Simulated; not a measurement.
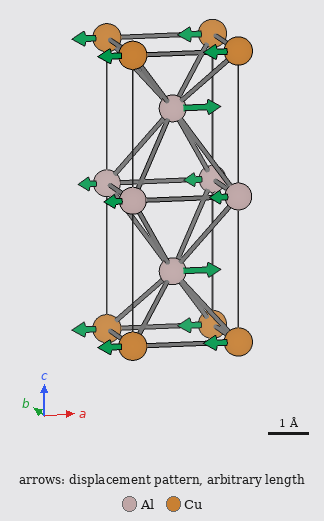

One vibrational mode of solid Al$_{3}$Cu at the zone centre. The green arrows give the relative displacements of the atoms. The picture is a ball-and-stick view of the cell of the calculation, seen slightly off an axis.

The calculation used an electronic-structure code, DFT LDA, scalar-relativistic, plane waves, PAW.

Input file:
```yaml
crystal:
  lattice:
    - [2.7610826089, 0.0, 0.0]
    - [0.0, 2.7610826089, 0.0]
    - [0.0, 0.0, 7.4981149862]
  atoms:
    - { symbol: Al, position: [0.0, 0.0, 0.5] }
    - { symbol: Al, position: [0.5, 0.5, 0.220073476] }
    - { symbol: Al, position: [0.5, 0.5, 0.779926524] }
    - { symbol: Cu, position: [0.0, 0.0, 0.0] }
basis:
  ecutwfc: 420
kpoints:
  mp_grid: { grid: [16, 16, 6] }
hamiltonian:
  xc: lda
scf:
  occupations: { method: fermi_dirac, width: 0.15 }
output:
  eigenvalues: true
phonons:
  method: dfpt
  eigenvectors: true
```

Command:
```bash
dft run input.yaml --threads 1 --pin off --max-ram 3072MiB --backend cpu --events-out ev --progress --plain --runs-dir out
```

The frequencies depend somewhat on the k-mesh and the smearing.

Question: Give the symmetry, activity and frequency of this mode.

Answer: This is the E_u mode (doubly degenerate; one member of the set is drawn) at 208 cm⁻¹, optical level 4 of 6, counted from below, infrared-active by symmetry. The Al (2h) sublattice moves against the Cu and Al (1b) sublattices, along a; the kinetic energy is shared as Al 70 %, Cu 30 %. In this calculation the crystal has no gap, so free carriers would screen its infrared response.

Timing: a run of the LDA phonon calculation behind this took 2.4 min of wall time on one thread of Intel Xeon Platinum 8488C (Sapphire Rapids), with a peak memory of 1.4 GiB. The host was shared with other jobs. The program was a development build.
